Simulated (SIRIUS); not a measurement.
**A series of single points on ZnSe**

System: ZnSe (F-43m, 2 atoms in the cell).
Method: Kohn-Sham DFT of a periodic cell, PBEsol, dojo-sr-pbesol-0.4.1-standard, no spin polarisation (SIRIUS 7.12.0).

The 7 runs differ only in the geometry, by an even scaling of the cell at fixed fractional positions. The structure derives from an entry of the Crystallography Open Database.

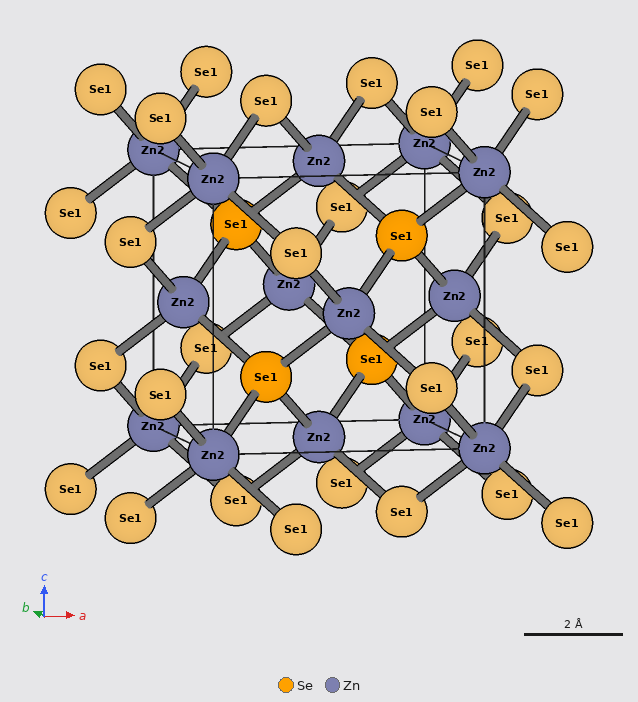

Figure 1. The structure of run 4 (ball-and-stick view of the cell 4 times as large as that of the calculation, set on its symmetry axes, seen slightly off an axis; neighbours outside the cell are drawn fainter; atoms are numbered from 1 in the order of the input). An atom can appear more than once, as a periodic image.

**Input of run 4**
```
{
  "control": {
    "processing_unit": "cpu",
    "verbosity": 2,
    "num_bands_to_print": 27,
    "print_forces": true,
    "print_stress": true
  },
  "parameters": {
    "electronic_structure_method": "pseudopotential",
    "xc_functionals": ["XC_GGA_X_PBE_SOL", "XC_GGA_C_PBE_SOL"],
    "gk_cutoff": 9.3,
    "pw_cutoff": 18.6,
    "ngridk": [8, 8, 8],
    "shiftk": [0, 0, 0],
    "smearing": "fermi_dirac",
    "smearing_width": 0.0018374661,
    "num_bands": 27,
    "num_mag_dims": 0,
    "num_dft_iter": 100,
    "energy_tol": 1e-08,
    "density_tol": 1e-06
  },
  "iterative_solver": {
    "type": "davidson",
    "min_tolerance": 1e-10
  },
  "mixer": {
    "type": "anderson",
    "beta": 0.7,
    "max_history": 8
  },
  "settings": {
    "tol_ne": 1e-10,
    "pseudo_grid_cutoff": 6.5
  },
  "unit_cell": {
    "lattice_vectors": [
      [0.0, 5.355105891965, 5.355105891965],
      [5.355105891965, 0.0, 5.355105891965],
      [5.355105891965, 5.355105891965, 0.0]
    ],
    "atom_coordinate_units": "lattice",
    "atom_types": ["Se", "Zn"],
    "atom_files": {
      "Se": "Se.json",
      "Zn": "Zn.json"
    },
    "atoms": {
      "Se": [
        [0.75, 0.75, 0.75]
      ],
      "Zn": [
        [0.0, 0.0, 0.0]
      ]
    }
  }
}
```

Command:
```bash
upf_to_json Se.upf
upf_to_json Zn.upf
OMP_NUM_THREADS=1 sirius.scf --input=sirius.json --output=out.json --task=0
```

Run 6 differs from it as follows:
```diff
-      [0.0, 5.355105891965, 5.355105891965],
-      [5.355105891965, 0.0, 5.355105891965],
-      [5.355105891965, 5.355105891965, 0.0]
+      [0.0, 5.42557589281, 5.42557589281],
+      [5.42557589281, 0.0, 5.42557589281],
+      [5.42557589281, 5.42557589281, 0.0]
```

**Results, with one run withheld**

```csv
run,volume per atom (Å³),"free energy per atom, from the lowest run given (meV)",pressure (GPa),gap on the mesh (eV)
1,21.391,8.76,3.09,1.42
2,21.846,2.25,1.51,1.33
3,22.301,0.00,0.09,1.25
4,22.757,1.56,−1.18,1.17
5,23.212,6.52,−2.31,1.09
6,23.667,?,?,?
7,24.122,25.22,−4.22,0.95
```

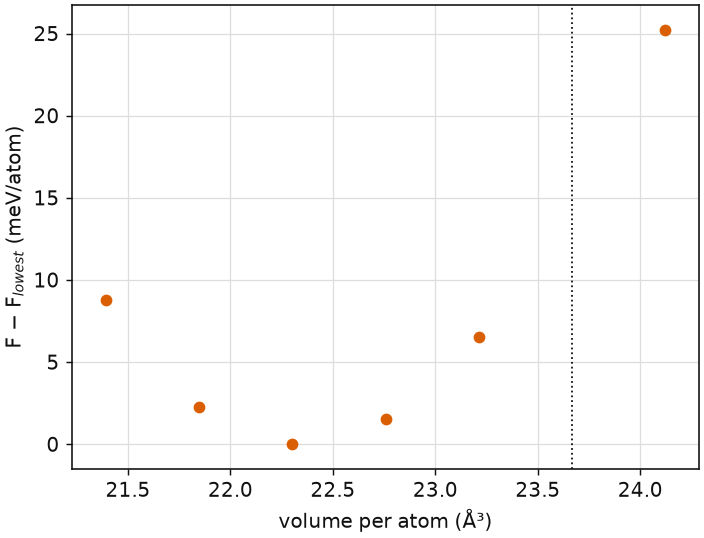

Figure 2. Free energy per atom of the runs given; the dotted line marks run 6.

What should run 6 give?

A cubic polynomial in V^(−2/3) (the Birch–Murnaghan form), fitted to the 6 runs given, misses them by under 0.01 meV per atom. With x = V^(−2/3) − 0.12519 Å⁻², it reads F = 0.51064 − 1155 x + 6.3876e+05 x² + 1.3854e+06 x³ (meV per atom). At run 6 it gives 14.51 meV per atom, and the run itself gives 14.52. The slope of the fit gives a pressure −dF/dV of −3.31 GPa there, and the run prints −3.32 GPa. The fit has its minimum at 22.334 Å³ per atom, where V d²F/dV² gives 65.1 GPa: the bulk modulus at this level, since symmetry fixes the shape and the positions. The gap on the mesh goes, without turning, from 1.42 eV in run 1 to 0.95 eV in run 7; run 6 has 1.02 eV. These are gaps of this functional on this mesh, which can miss the band edges; they aren't the measured gap.

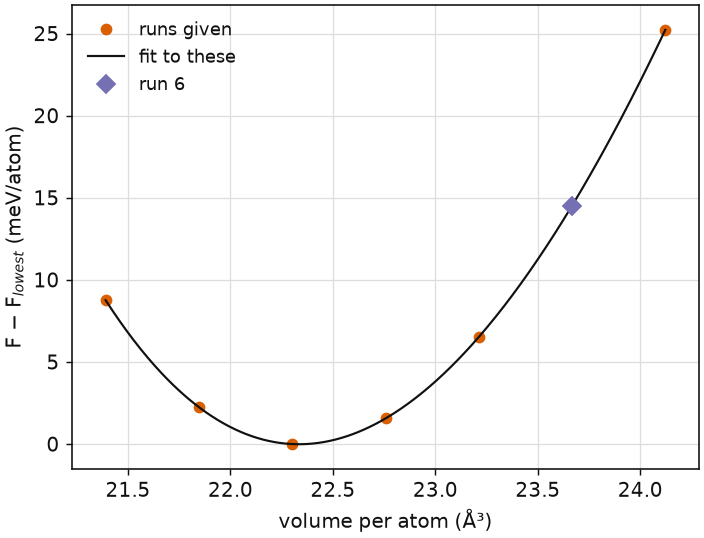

Figure 3. The fit and the withheld run.

**Some lines of the output (run 6)**
```
[...]
[find] band gap (eV)                  :       1.01932170
[find] Efermi                         :       0.30175638
[find] Total energy                   :    -330.07437937 (Ha),    -660.14875875 (Ry)
[find] Free energy (E-TS)             :    -330.07437939 (Ha),    -660.14875877 (Ry)
[find] band gap (eV)                  :       1.01922172
[find] Efermi                         :       0.30176596
[find] band gap (eV)                  :       1.01922297
[find] Efermi                         :       0.30176602
[find] band gap (eV)                  :       1.01922903
[find] Efermi                         :       0.30176615
[find] band gap (eV)                  :       1.01923624
[find] Efermi                         :       0.30176572
[find] band gap (eV)                  :       1.01923597
[find] Efermi                         :       0.30176578
```

Run times: 7 timed runs behind this (PBEsol single point; inputs of 2 atoms) took 24 to 46 s of wall time each (median 44 s), on one thread of AMD EPYC 9R45 (Zen 5) or Intel Xeon Platinum 8488C (Sapphire Rapids). The hosts were shared with other jobs.
